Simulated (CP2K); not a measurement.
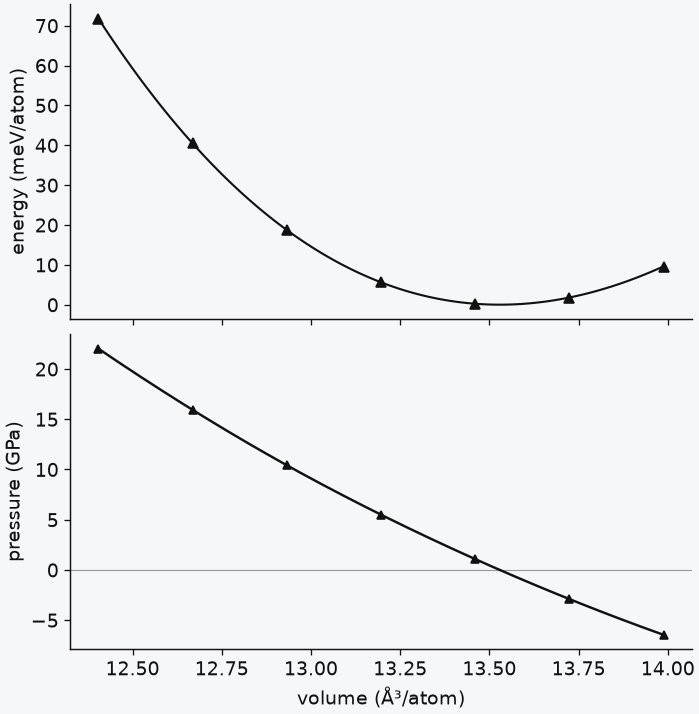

Plotted: energy and pressure against volume for AlRh, space group Pm-3m (No. 221).

Cell as given: a = 2.977 Å, b = 2.977 Å, c = 2.977 Å, α = 90.00°, β = 90.00°, γ = 90.00°; 2 atoms.

Calculation (CP2K 2026.2): DFT in Gaussian orbitals with a plane-wave density, no spin polarisation; energies at scaled volumes of the given cell, shape and fractions fixed, counted from the fit's minimum, third-order Birch-Murnaghan fit. Level: r2SCAN.

```json
{"setting": "k mesh", "value": "9×9×9"}
{"setting": "occupations", "value": "Fermi–Dirac"}
{"setting": "smearing width", "value": "0.05 eV"}
{"setting": "potentials", "value": "GTH SCAN with UZH TZVP basis"}
{"setting": "density cutoff", "value": "9184 eV"}
{"setting": "program settings", "value": "ngrids 4, basis sets Rh TZVP-MOLOPT-SCAN-GTH-q17, basis sets Al TZVP-MOLOPT-SCAN-GTH-q3, cutoff ry 675 Ry, rel cutoff ry 60 Ry"}
```

The numbers behind the figure:

| volume (Å³/atom) | energy (meV/atom) | pressure (GPa) |
| --- | --- | --- |
| 12.40 | 71.78 | 22.02 |
| 12.67 | 40.60 | 15.93 |
| 12.93 | 18.66 | 10.42 |
| 13.20 | 5.62 | 5.50 |
| 13.46 | 0.26 | 1.08 |
| 13.72 | 1.81 | −2.90 |
| 13.99 | 9.57 | −6.46 |

The r2SCAN equation of state behind this (2 atoms in its input) took 28 min on one thread of Intel Xeon Platinum 8259CL (Skylake/Cascade Lake). The host was shared, so the time is rough.
